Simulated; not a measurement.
# Geometry relaxation of W4CS8O (part 1 of 3)

System: W4CS8O (slab, 14 atoms in the cell).
Method: DFT PBE+D3(BJ), scalar-relativistic, plane waves, PAW, no spin polarisation.

The structure derives from an entry of the Crystallography Open Database. The input holds or restrains some coordinates. Forces given for the steps count only the free coordinates. It belongs to a series of runs on one base structure; here: 1 CO a cell, flat, over a bridge S-S site. Figures and captions count atoms from 1; the log counts them from 0 in places.

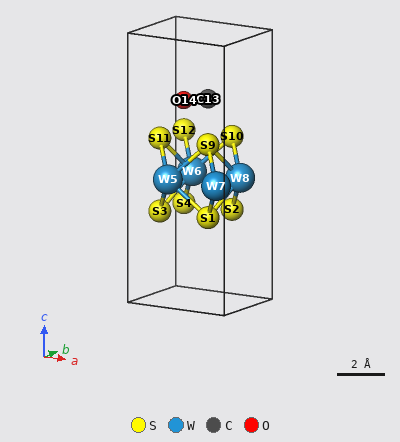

**Figure 1.** The structure as given in the input (ball-and-stick view of the cell of the calculation, with the vacuum cut short, seen slightly off an axis; atoms are numbered from 1 in the order of the input). An atom can appear more than once, as a periodic image.

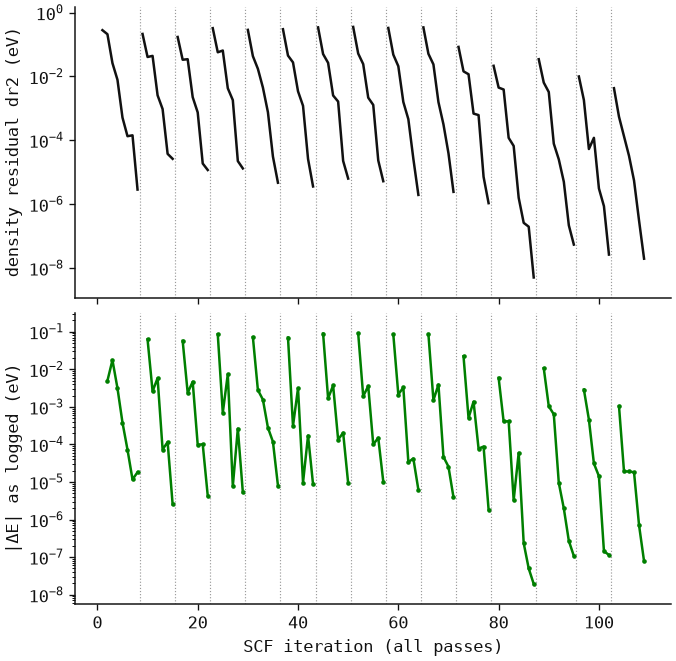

**Figure 2.** Convergence of the self-consistent field: density residual dr2 and size of the energy change against the SCF iteration. The dotted lines part the SCF passes of the relaxation: geometry steps, rejected trials and re-solves on a re-selected basis. The 15 passes take 7 to 9 iterations each, 109 in all.

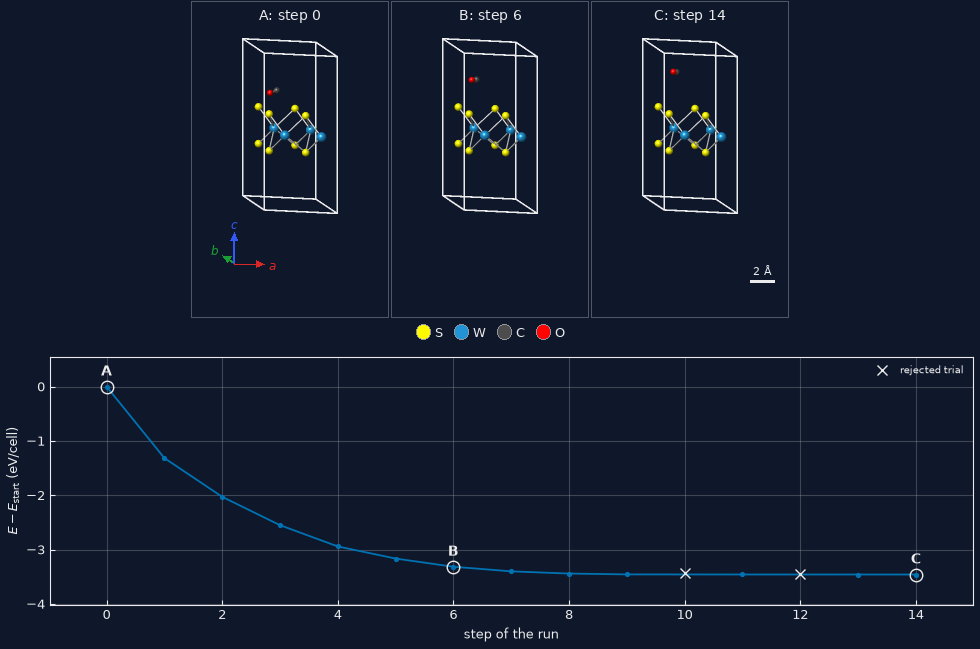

**Figure 3.** Frames of the restrained relaxation (ball-and-stick view of the cell of the calculation, with the vacuum cut short, seen slightly off an axis) above the curves, on which the letters mark them (the first geometry is step 0 here and step 1 in the log).

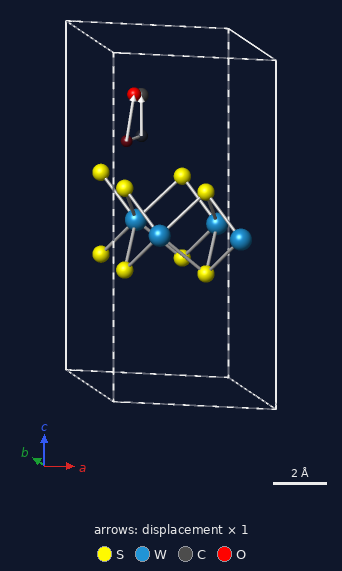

**Figure 4.** Start (faint) and end (solid) with the displacements as white arrows, at true length (ball-and-stick view of the cell of the calculation, with the vacuum cut short, seen slightly off an axis). O14 moves most: 1.84 Å. Largest moves by element: O 1.84 Å, C 1.56 Å. S and W stay in place. The lattice vectors keep their values. Distances before and after: C13–O14 1.150 → 1.136 Å. The energy falls by 3.459 eV per cell of the calculation in 14 geometry steps. The largest force component goes from 5.7 to 0.0032 eV/Å. The line search rejected the trial steps at points 10, 12 (counted from 0) and went back. (Atoms are counted from 1 in the order of the input.)

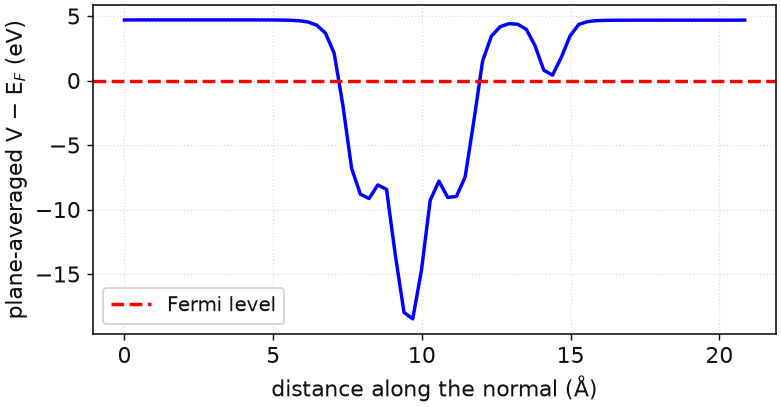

**Figure 5.** Plane average of the electrostatic potential energy of an electron across the cell, from the Fermi level. The vacuum level lies 4.70 eV above the Fermi level on the upper side and 4.72 eV on the lower.

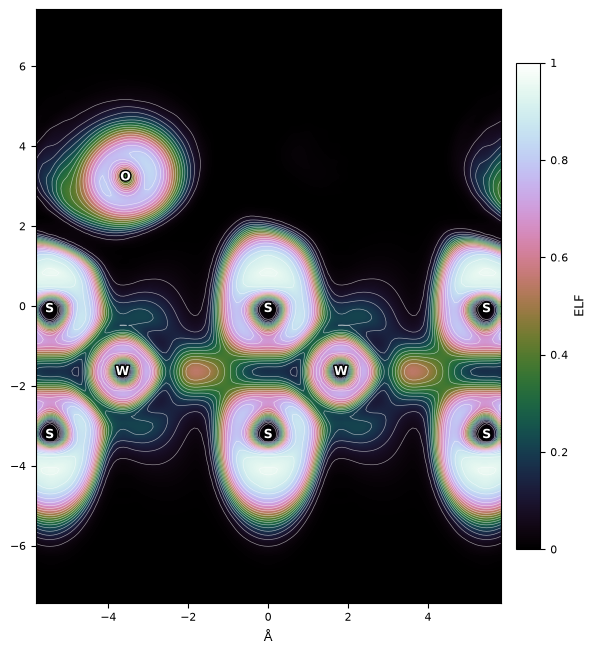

**Figure 6.** Electron localisation function on the (110) plane of the calculation cell, a cut from vacuum to vacuum. The section cuts through S, W and O sites. W–S (2.41 Å): the ELF is about 0.50 at the midpoint. The strong features right at W lie inside the PAW spheres (semicore, d or f shells) and say nothing about bonding. The fields are those of the smooth PAW valence density.

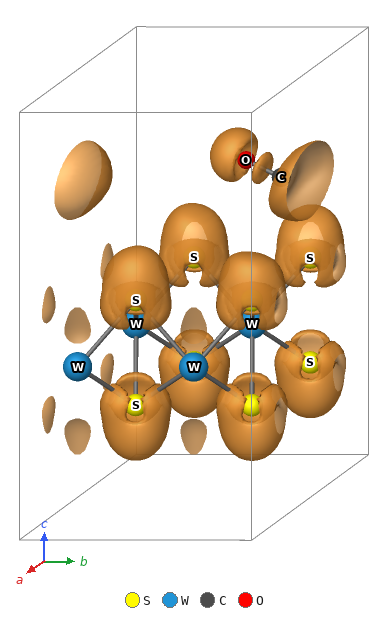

**Figure 7.** Isosurface of the ELF at 0.8 (orange), seen at an oblique angle. Only the valence region is drawn (cores and ρ < 0.01 e/Å³ removed). Sticks mark near contacts. Profiles from the grid: C–O (1.14 Å): the ELF peaks at about 0.85 between the atoms (inside overlapping PAW spheres, so only a guide) (a double or triple bond). W–S (2.41 Å): the ELF is about 0.50 at the midpoint.

The input that produced these results follows, with the program's output.

## Input file
```yaml
crystal:
  lattice:
    - [6.3144062729, 0.0, 0.0]
    - [-3.1572031364, 5.4684362421, 0.0]
    - [0.0, 0.0, 21.1452666258]
  atoms:
    - { symbol: S, position: [0.6666666667, 0.3333333333, 0.3783352625] }
    - { symbol: S, position: [0.6666666667, 0.8333333333, 0.3783352625] }
    - { symbol: S, position: [0.1666666667, 0.3333333333, 0.3783352625] }
    - { symbol: S, position: [0.1666666667, 0.8333333333, 0.3783352625] }
    - { symbol: W, position: [0.3333333333, 0.1666666667, 0.4529163407] }
    - { symbol: W, position: [0.3333333333, 0.6666666667, 0.4529163407] }
    - { symbol: W, position: [0.8333333333, 0.1666666667, 0.4529163407] }
    - { symbol: W, position: [0.8333333333, 0.6666666667, 0.4529163407] }
    - { symbol: S, position: [0.6666666667, 0.3333333333, 0.5274966634] }
    - { symbol: S, position: [0.6666666667, 0.8333333333, 0.5274966634] }
    - { symbol: S, position: [0.1666666667, 0.3333333333, 0.5274966634] }
    - { symbol: S, position: [0.1666666667, 0.8333333333, 0.5274966634] }
    - { symbol: C, position: [0.4166666667, 0.8333333333, 0.5974886869] }
    - { symbol: O, position: [0.2654884131, 0.6311341923, 0.5974886869] }
basis:
  ecutwfc: 420
kpoints:
  mp_grid: { grid: [3, 3, 1] }
hamiltonian:
  xc: pbe
  dispersion: d3bj
scf:
  occupations: { method: gaussian, width: 0.05 }
output:
  forces: true
  eigenvalues: true
  write_density: true
  write_potential: true
  elf: true
  volumetric_format: npy
relax:
  adjacent_minimum: "off"
  f_tol: 0.04
  max_steps: 100
  constraints: [{ sites: [0, 1, 2, 3] }]
efield:
  axis: 3
  dipole_correction: true
  ramp_width: 0.04
```

Launch command:
```bash
dft run input.yaml --threads 4 --pin off --max-ram 10240MiB --backend cpu --events-out ev --progress --plain --runs-dir out
```

## The program's output
```
Engine: dft, aarch64-unknown-linux-gnu
Pseudopotentials: kind: paw
Pseudopotential: S, paw, valence charge 6, recommended cutoff 420 eV (normal), S.paw
Pseudopotential: W, paw, valence charge 14, recommended cutoff 420 eV (normal), W.paw
Pseudopotential: C, paw, valence charge 4, recommended cutoff 420 eV (normal), C.paw
Pseudopotential: O, paw, valence charge 6, recommended cutoff 420 eV (normal), O.paw
Functional definition: PBE
  parameter kappa = 0.804
  parameter beta = 0.06672455060314922
  exchange = pbe_x(kappa = kappa, mu = beta*pi^2/3)
  correlation = pbe_c(beta = beta)
Crystal: 14 atoms, lattice volume = 730.145 Å³
Basis set: ecut = 420 eV, 14291 PW (Γ), exchange–correlation on 90×90×288 points (8 copies of the dense FFT grid, shifted against one another)
Bands: 71, of which v1, the nominal top of the filled ones, is band 57 counted from 1 (56 counted from 0)
Symmetry: 1 space group operations
Space group: P1 (ITA 1), of the structure as read, at distance tolerance 9.0e-5 Å
k-points: 5 of 9 (time reversal used)
Non-local potential: S, projectors of the file, l = 0: 2, l = 1: 2, l = 2: 2
Non-local potential: W, projectors of the file, l = 0: 3, l = 1: 2, l = 2: 2, l = 3: 1
Non-local potential: C, projectors of the file, l = 0: 2, l = 1: 2, l = 2: 1
Non-local potential: O, projectors of the file, l = 0: 2, l = 1: 2, l = 2: 1
PAW form: soft (Blöchl's): semilocal exchange-correlation on the pseudo side does not see the compensation charge
PAW one-centre angular grid: S, 110 points (default); XC on 64 Gauss nodes
PAW one-centre angular grid: W, 590 points (default); XC on 64 Gauss nodes
PAW one-centre angular grid: C, 110 points (default); XC on 64 Gauss nodes
PAW one-centre angular grid: O, 110 points (default); XC on 64 Gauss nodes
Initial density: superposition of atomic densities (neutral atoms: chi_scale 0, normalization atom), corrected by the library's trained network
Initial wavefunctions: pseudopotential atomic-orbital guess
Functional: x = pbe(κ = 0.804, μ = 0.2195149727645171), c = pbe(β = 0.06672455060314922)
SCF iter   1: F=—  HF=-49582.760550 eV  |F-HF|=—  |Δ(HF+E_count)|=         —  Δρ=4.34e-3  dr2=2.81e-1  ethr=1.77e-3  p=-0.100 e·Å  D=-2.48e-2 V/Å  ΔV_dip=0.52 eV  dr2_dipole=5.02e-2  V_vac-E_F(+/−)=5.32/4.80 eV  ⟨swp⟩=9.4  Hψ=1765  notcnv=0
efield: sawtooth ramp at fractional position 0.9679 (placed from the atoms, in the widest stretch of the axis that holds none; the zero of the levels goes with the place), width 0.0400; the density the first Hamiltonian is built on has a dipole p = -0.100 e·Å; the dipole correction subtracts the counter field D = -2.48e-2 V/Å, which shifts the + side's vacuum level by +0.52 eV against the − side's; the planar-averaged density in the ramp window peaks in size at 2.2e-5 e/Å³
preconditioner: auto → Resta (q_TF=auto, 2.002 Å⁻¹)  ε∞=3.1  [insulator: Δε(μ)=1.581 eV  Ē_g=8.507 eV  σ=0.050 eV  W_gap=1.00  n_scr=84 (ndim 8)  ℏωp=12.3 eV  f_vac=0.660  D(μ)=0.00/eV (n_scr^D=0)  ε∞_Penn≈3.1  vacuum switching on, ρ_ref=5.2e-3 e/Å³]
SCF iter   2: F=—  HF=-49582.755580 eV  |F-HF|=—  |Δ(HF+E_count)|=   4.97e-3  Δρ=3.27e-3  dr2=2.10e-1  ethr=2.46e-4  p=0.021 e·Å  D=5.24e-3 V/Å  ΔV_dip=-0.11 eV  dr2_dipole=2.84e-2  V_vac-E_F(+/−)=4.81/4.92 eV  ⟨swp⟩=3.2  Hψ=640  notcnv=0  defer=33
SCF iter   3: F=—  HF=-49582.737992 eV  |F-HF|=—  |Δ(HF+E_count)|=   1.76e-2  Δρ=1.59e-3  dr2=2.61e-2  ethr=1.84e-4  p=-0.026 e·Å  D=-6.52e-3 V/Å  ΔV_dip=0.14 eV  dr2_dipole=5.95e-3  V_vac-E_F(+/−)=4.89/4.76 eV  ⟨swp⟩=2.8  Hψ=467  notcnv=0  defer=33
SCF iter   4: F=—  HF=-49582.741141 eV  |F-HF|=—  |Δ(HF+E_count)|=   3.15e-3  Δρ=7.11e-4  dr2=7.85e-3  ethr=2.29e-5  p=0.012 e·Å  D=2.91e-3 V/Å  ΔV_dip=-0.06 eV  dr2_dipole=1.25e-5  V_vac-E_F(+/−)=4.71/4.77 eV  ⟨swp⟩=2.4  Hψ=573  notcnv=0  defer=33
SCF iter   5: F=—  HF=-49582.740759 eV  |F-HF|=—  |Δ(HF+E_count)|=   3.82e-4  Δρ=2.15e-4  dr2=5.14e-4  ethr=6.88e-6  p=0.018 e·Å  D=4.54e-3 V/Å  ΔV_dip=-0.10 eV  dr2_dipole=1.60e-5  V_vac-E_F(+/−)=4.63/4.72 eV  ⟨swp⟩=2.0  Hψ=462  notcnv=0  defer=33
SCF iter   6: F=—  HF=-49582.740687 eV  |F-HF|=—  |Δ(HF+E_count)|=   7.25e-5  Δρ=9.98e-5  dr2=1.34e-4  ethr=4.51e-7  p=0.022 e·Å  D=5.45e-3 V/Å  ΔV_dip=-0.12 eV  dr2_dipole=2.62e-7  V_vac-E_F(+/−)=4.60/4.71 eV  ⟨swp⟩=2.0  Hψ=504  notcnv=0  defer=33
SCF iter   7: F=—  HF=-49582.740675 eV  |F-HF|=—  |Δ(HF+E_count)|=   1.17e-5  Δρ=8.11e-5  dr2=1.43e-4  ethr=1.17e-7  p=0.024 e·Å  D=5.84e-3 V/Å  ΔV_dip=-0.12 eV  dr2_dipole=1.19e-6  V_vac-E_F(+/−)=4.59/4.71 eV  ⟨swp⟩=2.0  Hψ=495  notcnv=0  defer=33
SCF iter   8: F=-49582.740657 eV  HF=-49582.740657 eV  |F-HF|=1.11e-7  |Δ(HF+E_count)|=   1.82e-5  Δρ=2.16e-5  dr2=2.85e-6  ethr=3.51e-8  p=0.023 e·Å  D=5.82e-3 V/Å  ΔV_dip=-0.12 eV  dr2_dipole=1.68e-7  V_vac-E_F(+/−)=4.58/4.71 eV  ⟨swp⟩=23.2  Hψ=4138  notcnv=0
SCF 1 converged in 8 iterations: F = -49582.740657 eV  dr2 = 2.85e-6
  greatest PAW one-centre occupation: 1.000 electrons in one spin orbital (limit 2), on the W atom at site 6 (counted from 0), in its partial waves of l = 0
relax step   1: F+E_penalty+E_count = -49582.74065698 eV  Δ(F+E_penalty+E_count) = +0.000e0 eV  max|allowed force component| = 5.705e0 eV/Å  Δτ_max = 0.0000 Å  (8 SCF iters, dr2 threshold 4.00e-5 eV, accepted)
Initial density: handed on by an earlier stage of this run
Initial wavefunctions: those handed on with the density
iter 1 solved again at ethr=1.84e-4 eV; its pass at ethr=3.10e-3 eV (dr2=2.10e-1 eV) is discarded
SCF iter   1: F=—  HF=-49584.127475 eV  |F-HF|=—  |Δ(HF+E_count)|=         —  Δρ=7.33e-3  dr2=2.14e-1  ethr=1.84e-4  p=0.023 e·Å  D=5.81e-3 V/Å  ΔV_dip=-0.12 eV  dr2_dipole=3.64e-3  V_vac-E_F(+/−)=4.57/4.70 eV  ⟨swp⟩=2.0  Hψ=1511  notcnv=0  defer=34
efield: sawtooth ramp at fractional position 0.9679 (handed on by an earlier solve), width 0.0400; the density the first Hamiltonian is built on has a dipole p = 0.023 e·Å; the dipole correction subtracts the counter field D = 5.81e-3 V/Å, which shifts the + side's vacuum level by -0.12 eV against the − side's; the planar-averaged density in the ramp window peaks in size at 2.0e-6 e/Å³
preconditioner: auto → Resta (q_TF=auto, 2.002 Å⁻¹)  ε∞=3.1  [insulator: Δε(μ)=1.682 eV  Ē_g=8.555 eV  σ=0.050 eV  W_gap=1.00  n_scr=84 (ndim 8)  ℏωp=12.3 eV  f_vac=0.660  D(μ)=0.00/eV (n_scr^D=0)  ε∞_Penn≈3.1  vacuum switching on, ρ_ref=5.3e-3 e/Å³]
SCF iter   2: F=—  HF=-49584.064799 eV  |F-HF|=—  |Δ(HF+E_count)|=   6.27e-2  Δρ=3.31e-3  dr2=4.06e-2  ethr=1.84e-4  p=-0.012 e·Å  D=-2.98e-3 V/Å  ΔV_dip=0.06 eV  dr2_dipole=2.29e-4  V_vac-E_F(+/−)=4.73/4.67 eV  ⟨swp⟩=2.8  Hψ=577  notcnv=0  defer=34
SCF iter   3: F=—  HF=-49584.062192 eV  |F-HF|=—  |Δ(HF+E_count)|=   2.61e-3  Δρ=1.85e-3  dr2=4.40e-2  ethr=3.56e-5  p=-0.000 e·Å  D=-8.28e-5 V/Å  ΔV_dip=0.00 eV  dr2_dipole=3.42e-3  V_vac-E_F(+/−)=4.71/4.70 eV  ⟨swp⟩=2.0  Hψ=595  notcnv=0  defer=35
SCF iter   4: F=—  HF=-49584.056380 eV  |F-HF|=—  |Δ(HF+E_count)|=   5.81e-3  Δρ=4.75e-4  dr2=2.56e-3  ethr=3.56e-5  p=-0.018 e·Å  D=-4.37e-3 V/Å  ΔV_dip=0.09 eV  dr2_dipole=3.11e-4  V_vac-E_F(+/−)=4.76/4.66 eV  ⟨swp⟩=2.0  Hψ=605  notcnv=0  defer=35
SCF iter   5: F=—  HF=-49584.056307 eV  |F-HF|=—  |Δ(HF+E_count)|=   7.32e-5  Δρ=3.03e-4  dr2=9.50e-4  ethr=2.25e-6  p=-0.011 e·Å  D=-2.78e-3 V/Å  ΔV_dip=0.06 eV  dr2_dipole=9.74e-5  V_vac-E_F(+/−)=4.74/4.68 eV  ⟨swp⟩=2.0  Hψ=559  notcnv=0  defer=35
SCF iter   6: F=—  HF=-49584.056191 eV  |F-HF|=—  |Δ(HF+E_count)|=   1.16e-4  Δρ=7.83e-5  dr2=3.75e-5  ethr=8.34e-7  p=-0.013 e·Å  D=-3.29e-3 V/Å  ΔV_dip=0.07 eV  dr2_dipole=5.05e-9  V_vac-E_F(+/−)=4.75/4.68 eV  ⟨swp⟩=2.0  Hψ=525  notcnv=0  defer=35
SCF iter   7: F=-49584.056169 eV  HF=-49584.056194 eV  |F-HF|=2.48e-5  |Δ(HF+E_count)|=   2.55e-6  Δρ=3.45e-5  dr2=2.62e-5  ethr=3.29e-8  p=-0.013 e·Å  D=-3.16e-3 V/Å  ΔV_dip=0.07 eV  dr2_dipole=2.85e-6  V_vac-E_F(+/−)=4.74/4.68 eV  ⟨swp⟩=23.8  Hψ=4409  notcnv=0
SCF 2 converged in 7 iterations: F = -49584.056169 eV  dr2 = 2.62e-5
```

Timing: the PBE+D3(BJ) relaxation behind this (14 atoms in its input) took 2 min of wall time on 4 threads of Arm Neoverse V2, with a peak memory of 1.4 GiB. The host was shared with other jobs. The program was a development build.
